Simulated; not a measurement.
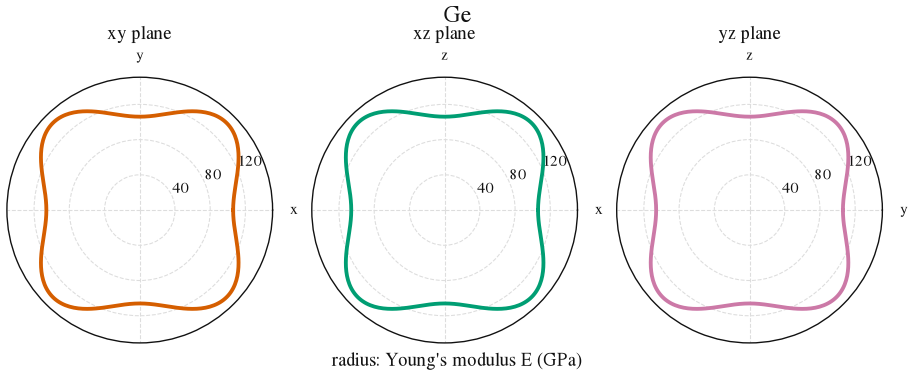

The figure shows the Young's modulus as a function of direction in the xy, xz and yz planes for Ge, space group Fd-3m (No. 227).

The given structure:
```yaml
crystal:
  lattice:
    - [0.00000, 2.82891, 2.82891]
    - [2.82891, 0.00000, 2.82891]
    - [2.82891, 2.82891, 0.00000]
  atoms:
    - { symbol: Ge, position: [0.75000, 0.75000, 0.75000] }
    - { symbol: Ge, position: [0.50000, 0.50000, 0.50000] }
```

Calculation: plane-wave DFT, no spin polarisation; elastic constants in Voigt order on the axes of the given cell. Level: r2SCAN.

k mesh 7×7×7; occupations Fermi–Dirac; smearing width 0.05 eV; potentials built-in PAW; wave cutoff 500 eV; density cutoff 2000 eV; program settings xc grid level 4, xc grid task forces.

How anisotropic is Young's modulus?

Over all directions E runs from 106 to 156 GPa, a ratio of 1.47.

What is E along the Cartesian axes and along their diagonal?

E is 106 GPa along x, y and z alike, and 156 GPa along the body diagonal x + y + z.

The r2SCAN elastic-constant run behind this (2 atoms in its input) needed 17 s of wall time on 2 threads of AMD EPYC 7B13 (Zen 3), with a peak memory of 0.56 GiB. The host was shared with other jobs. The program was a development build.
